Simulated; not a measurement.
## Mending a single-point calculation on ZrO

System: ZrO (Fm-3m, 2 atoms in the cell).
Method of run 1: DFT, lda+u, plane waves, PAW.

The structure derives from an entry of the Crystallography Open Database. Text and figures count atoms from 1; the logs count them from 0 in places.

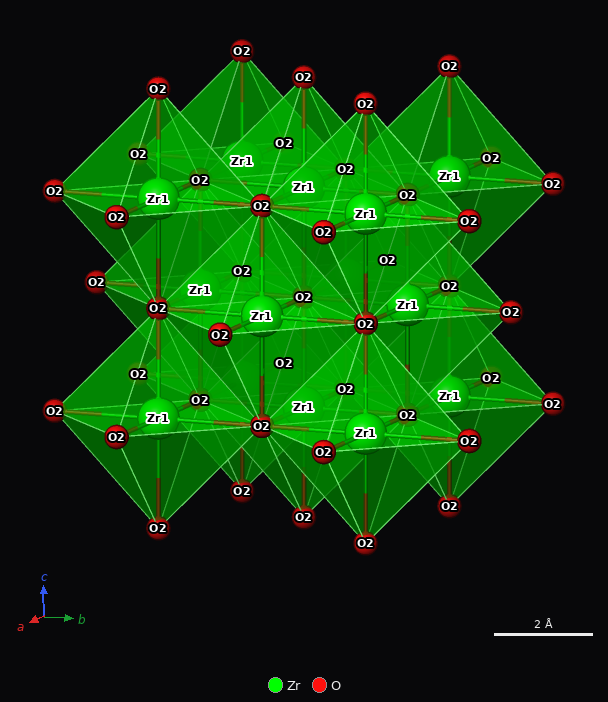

Fig. 1: The structure (polyhedral view of the cell 4 times as large as that of the calculation, set on its symmetry axes, seen slightly off an axis; polyhedra are completed across the faces of the cell; atoms are numbered from 1 in the order of the input).

The input, run 1:
```yaml
crystal:
  lattice:
    - [3.2346232182, 0.0, 0.0]
    - [-1.6173116091, 2.8012658786, 0.0]
    - [1.6173116091, 0.9337552929, 2.6410587982]
  atoms:
    - { symbol: Zr, position: [0.0, 0.0, 0.0] }
    - { symbol: O, position: [0.0, 0.5, 0.5] }
basis:
  ecutwfc: 500
kpoints:
  mp_grid: { grid: [12, 12, 13] }
hamiltonian:
  xc: lda+u
scf:
  occupations: { method: gaussian, width: 0.1 }
  max_iter: 100
output:
  forces: true
  eigenvalues: true
  stress: true
```

Command:
```bash
dft run input.yaml --threads 1 --pin off --max-ram 3072MiB --backend cpu --events-out ev --progress --plain --runs-dir out
```

Hardware: 1 CPU thread, shared host.

Output (run 1):
```
Error: YAML parse error: error: line 14 column 7: hamiltonian.xc: unknown variant `lda+u`, expected one of `lda`, `lda-pw`, `pw92`, `pbe`, `pbesol`, `rpbe`, `revpbe`, `blyp`, `pbe0`, `revpbe0`, `b3lyp`, `b3lyp5`, `hse06`, `wpbeh`, `hiss`, `lc_wpbe`, `cam_b3lyp`, `hf`, `r2scan`, `r2scanh`, `r2scan0`, `r2scan50`
  --> <input>:14:7
   |
12 |   mp_grid: { grid: [12, 12, 13] }
13 | hamiltonian:
14 |   xc: lda+u
   |       ^ hamiltonian.xc: unknown variant `lda+u`, expected one of `lda`, `lda-pw`, `pw92`, `pbe`, `pbesol`, `rpbe`, `revpbe`, `blyp`, `pbe0`, `revpbe0`, `b3lyp`, `b3lyp5`, `hse06`, `wpbeh`, `hiss`, `lc_wpbe`, `cam_b3lyp`, `hf`, `r2scan`, `r2scanh`, `r2scan0`, `r2scan50`
15 | scf:
16 |   occupations: { method: gaussian, width: 0.1 }
   |
```

### What should be changed in this input?

The input was spoiled on purpose: an unknown functional (`hamiltonian.xc`). The program refused the input: “YAML parse error: error: line 14 column 7: hamiltonian.xc: unknown variant `lda+u`, expected one of `lda`, `lda-pw`, `pw92`, `pbe`, `pbesol`, `rpbe`, `revpbe`, `blyp`, `pbe0`, `revpbe0`, `b3lyp`, `b3lyp5`, `hse06`, `wpbeh`, `hiss`, `lc_wpbe`, `cam_b3lyp`, `hf`, `r2scan`, `r2scanh`, `r2scan0`, `r2scan50` --> …”

A run of the same system that converges differs from this input as follows (lines with − go, lines with + come):
```diff
-  xc: lda+u
+  xc: r2scan
-  max_iter: 100
```

Output, shortened to warnings, some set-up lines, iterations and results (run 2):
```
Warning: crystal.symmetry: narrowed to the stabiliser of the k-point mesh — unitary ops 48 → 4; excluded 44 operations that carry a point of the 12×12×13 mesh (shift [0, 0, 0]) off the mesh (the run samples exactly the mesh kpoints.mp_grid names, as under crystal.symmetry.detect: false, and its converged state has the mesh's symmetry, not the crystal's; ε∞, the Born charges and the force …
Basis set: ecut = 500 eV, 609 PW (Γ), exchange–correlation on 96×96×96 points (64 copies of the dense FFT grid, shifted against one another)
Symmetry: 4 space group operations
k-points: 511 of 1872
Initial density: superposition of atomic densities (neutral atoms: chi_scale 0, normalization atom), corrected by the library's trained network
[...]
SCF iter   1: F=—  HF=-4765.792709 eV  |F-HF|=—  |Δ(HF+E_count)|=         —  Δρ=1.11e-2  dr2=2.10e-2  dr2_τ=7.85e-2  ethr=1.77e-3  ⟨swp⟩=5.0  Hψ=32709  notcnv=0
SCF iter   2: F=—  HF=-4765.907110 eV  |F-HF|=—  |Δ(HF+E_count)|=   1.14e-1  Δρ=7.36e-3  dr2=9.13e-3  dr2_τ=3.65e-4  ethr=1.16e-4  ⟨swp⟩=2.0  Hψ=15326  notcnv=0  defer=20
SCF iter   3: F=—  HF=-4765.910428 eV  |F-HF|=—  |Δ(HF+E_count)|=   3.32e-3  Δρ=8.18e-3  dr2=1.40e-2  dr2_τ=1.24e-3  ethr=5.07e-5  ⟨swp⟩=2.0  Hψ=11152  notcnv=0  defer=20
SCF iter   4: F=—  HF=-4765.907265 eV  |F-HF|=—  |Δ(HF+E_count)|=   3.16e-3  Δρ=2.21e-3  dr2=1.07e-3  dr2_τ=3.51e-5  ethr=5.07e-5  ⟨swp⟩=1.8  Hψ=9194  notcnv=0  defer=20
SCF iter   5: F=—  HF=-4765.907078 eV  |F-HF|=—  |Δ(HF+E_count)|=   1.88e-4  Δρ=6.30e-4  dr2=9.38e-5  dr2_τ=2.66e-6  ethr=5.92e-6  ⟨swp⟩=1.7  Hψ=9403  notcnv=0  defer=20
SCF iter   6: F=—  HF=-4765.907060 eV  |F-HF|=—  |Δ(HF+E_count)|=   1.77e-5  Δρ=4.48e-5  dr2=4.60e-7  dr2_τ=2.13e-8  ethr=5.21e-7  ⟨swp⟩=2.0  Hψ=8759  notcnv=0  defer=20
SCF iter   7: F=-4765.907060 eV  HF=-4765.907060 eV  |F-HF|=1.60e-9  |Δ(HF+E_count)|=   4.08e-8  Δρ=5.29e-6  dr2=7.05e-9  dr2_τ=4.67e-10  ethr=5.56e-10  ⟨swp⟩=6.1  Hψ=31870  …
SCF 1 converged in 7 iterations: F = -4765.907060 eV  dr2 = 7.05e-9
SCF converged after 7 iterations
Free energy (F): -4765.907060 eV
Harris-Foulkes:  -4765.907060 eV  (|F-HF|=1.60e-9)
Internal energy: -4765.903149 eV  (E = F + TS)
E sigma→0 (E₀):  -4765.905104 eV
Entropy (-TS):   -0.003911 eV (-1.956 meV/atom)
Fermi energy:    18.706349 eV
--- Per-component energies (eV) ---
  E_band       = -38.889379
  E_kinetic    = 514.644547
  E_local      = -736.001096  (includes V_loc(G=0)·N_el)
  E_nonlocal   = 126.931226
  E_hartree    = 236.730521
  E_xc         = -231.066616
  E_vxc        = -319.146629  (∫ρ·V_xc dr)
  E_paw        = -3131.045366  (= ΣΔE_a)
  E_vpaw       = -117.821467  (= ΣTr[D̂ρ^β])
  E_aug_tail   = 0.000974  (compensation charges beyond the density's cutoff)
  E_vtau       = 19.039667  (kinetic-family band-sum trace: ∫τ·v_τ [+ j·A + Jᵃ·Aᵃ] dr)
  E_ewald      = -1545.900655
  E_core_change = -0.196683  (= ΣΔE_core)
  E_smearing   = -0.003911  (= −TS)
  E_closure    = 0.000000  (closes the sum)
  Σ components = -4765.907060   (vs F -4765.907060, Δ=0.00e0)
--- Forces (eV/Å), atoms counted from 1 ---
  atom   1  Zr     0.00000000     0.00000000    -0.00000000
  atom   2  O      0.00000000     0.00000000     0.00000000
  max |Σ_I F_I| component: 3.94e-31 eV/Å
--- Stress (GPa, compression-positive) ---
        0.059336      -0.182856      -0.122175
       -0.182856       0.270480      -0.070538
       -0.122175      -0.070538       0.065293
  P = ⅓ Tr σ = 0.1317 GPa (1.317 kbar)
```

The two runs side by side:

| quantity | run 1 | run 2 |
| --- | --- | --- |
| outcome | refused | converged |
| free energy per atom (eV) | – | −2382.9535 |
| gap on the mesh (eV) | – | 0.00 |
| pressure (GPa) | – | 0.13 |
| volume per atom (Å³) | – | 11.97 |
| largest force (eV/Å) | – | 0.000 |
| SCF iterations | – | 7 |
| irreducible k-points | – | 511 |
| plane waves at Γ | – | 609 |

Notes on run 2: The program warns: the k-point mesh lowers the symmetry that the run can use.
